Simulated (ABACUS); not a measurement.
**Energy of Mg₂Ge along an even scaling of the cell**

System: Mg₂Ge (3 atoms in the cell).
Method: Kohn-Sham DFT of a periodic cell, PBE, PseudoDojo NC SR 0.4.1 PBE standard, no spin polarisation (ABACUS 3.10.1).

The 7 runs differ only in the geometry, by an even scaling of the cell at fixed fractional positions. The structure derives from an entry of the Crystallography Open Database.

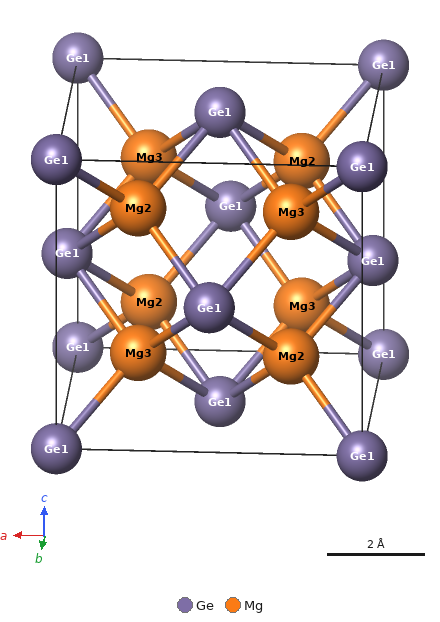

Figure 1. The structure of run 4 (ball-and-stick view of the cell 4 times as large as that of the calculation, set on its symmetry axes, seen at an oblique angle; atoms are numbered from 1 in the order of the input).

**The input of run 4**
```
INPUT_PARAMETERS
suffix              Mg2Ge
calculation         scf
basis_type          pw
pseudo_dir          ./
symmetry            1
dft_functional      pbe
ecutwfc             84
pseudo_rcut         10
nspin               1
nbands              21
ks_solver           dav
smearing_method     fd
smearing_sigma      0.00367493
scf_thr             1e-08
scf_nmax            100
mixing_type         broyden
mixing_beta         0.7
cal_force           1
cal_stress          1
kpar                4
```

**File STRU of run 4**
```
ATOMIC_SPECIES
Ge 72.6300 Ge.upf
Mg 24.3050 Mg.upf

LATTICE_CONSTANT
1.8897261246

LATTICE_VECTORS
0.0000000000 3.1890000000 3.1890000000
3.1890000000 0.0000000000 3.1890000000
3.1890000000 3.1890000000 0.0000000000

ATOMIC_POSITIONS
Direct

Ge
0.0
1
0.0000000000 0.0000000000 0.0000000000 1 1 1

Mg
0.0
2
0.7500000000 0.7500000000 0.7500000000 1 1 1
0.2500000000 0.2500000000 0.2500000000 1 1 1
```

**File KPT of run 4**
```
K_POINTS
0
Gamma
7 7 7 0 0 0
```

Command:
```bash
OMP_NUM_THREADS=1 mpirun -np 4 abacus > log
```

Run 5 differs from it as follows:
```diff
-0.0000000000 3.1890000000 3.1890000000
-3.1890000000 0.0000000000 3.1890000000
-3.1890000000 3.1890000000 0.0000000000
+0.0000000000 3.2101198208 3.2101198208
+3.2101198208 0.0000000000 3.2101198208
+3.2101198208 3.2101198208 0.0000000000
```

**Results, with one run withheld**

| run | volume per atom (Å³) | free energy per atom, from the lowest run given (meV) | pressure (GPa) | gap on the mesh (eV) |
| --- | --- | --- | --- | --- |
| 1 | 20.324 | 24.54 | 4.96 | 0.22 |
| 2 | 20.756 | 13.10 | 3.55 | 0.24 |
| 3 | 21.188 | 5.25 | 2.28 | 0.26 |
| 4 | 21.621 | 0.66 | 1.14 | 0.27 |
| 5 | 22.053 | ? | ? | ? |
| 6 | 22.486 | 0.00 | −0.84 | 0.30 |
| 7 | 22.918 | 3.41 | −1.69 | 0.32 |

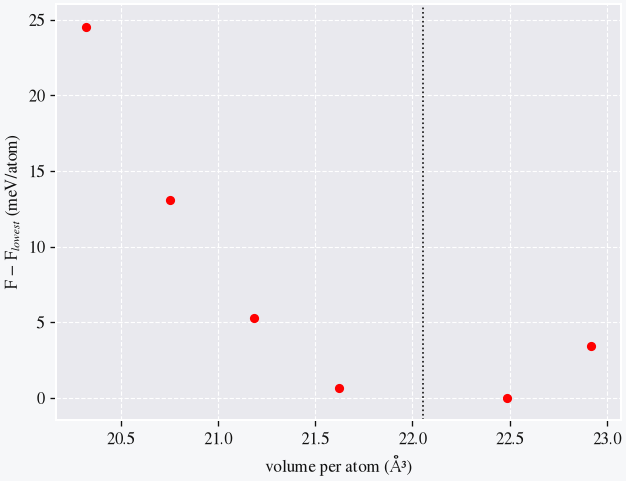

Figure 2. Free energy per atom of the runs given; the dotted line marks run 5.

Fit the runs given and predict run 5.

A cubic polynomial in V^(−2/3) (the Birch–Murnaghan form), fitted to the 6 runs given, misses them by at most 0.01 meV per atom. With x = V^(−2/3) − 0.12927 Å⁻², it reads F = 1.4907 + 2193.6 x + 4.8061e+05 x² + 2.6934e+05 x³ (meV per atom). At run 5 it gives −1.00 meV per atom, and the run itself gives −1.01. The slope of the fit gives a pressure −dF/dV of 0.10 GPa there, and the run prints 0.10 GPa. The fit has its minimum at 22.099 Å³ per atom, where V d²F/dV² gives 49.8 GPa: the bulk modulus at this level, since symmetry fixes the shape and the positions. The gap on the mesh goes, without turning, from 0.22 eV in run 1 to 0.32 eV in run 7; run 5 has 0.29 eV. These are gaps of this functional on this mesh, which can miss the band edges; they aren't the measured gap.

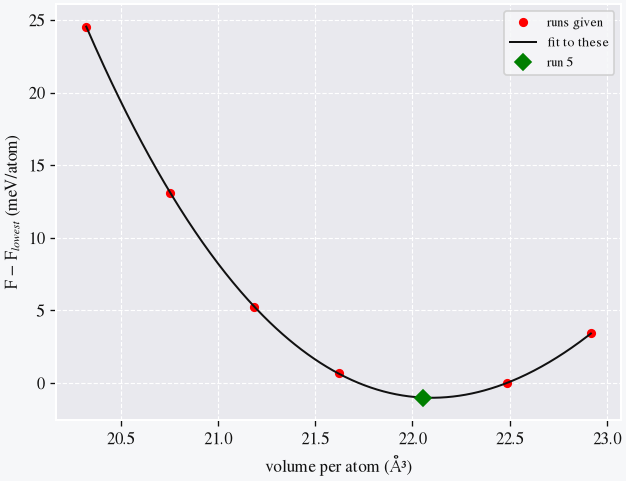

Figure 3. The fit and the withheld run.

**Some lines of the output (run 5)**
```
[...]
                          Volume (Bohr^3) = 446.468
                             Volume (A^3) = 66.1597
 E_Fermi        0.5034220778         6.8494087573
 E_Fermi        0.5277377449         7.1802403800
 E_Fermi        0.5261746088         7.1589728229
 E_Fermi        0.5275580747         7.1777958420
 E_Fermi        0.5277586562         7.1805248938
 E_Fermi        0.5278524995         7.1818016963
 E_KS(sigma->0) -416.2867806617      -5663.8722190748
 E_Fermi        0.5278558607         7.1818474287
 final etot is -5663.8725635 eV
 EFERMI = 7.1818474287 eV
 TOTAL-PRESSURE: 0.976577 KBAR
 !FINAL_ETOT_IS -5663.8725634886359330 eV
```

Run times: 7 timed runs behind this (PBE equation of state; inputs of 3 atoms) took 9.1 to 13 s of wall time each (median 9.5 s), on 4 MPI ranks of Intel Xeon Platinum 8488C (Sapphire Rapids). The hosts were shared with other jobs, which can slow a run.
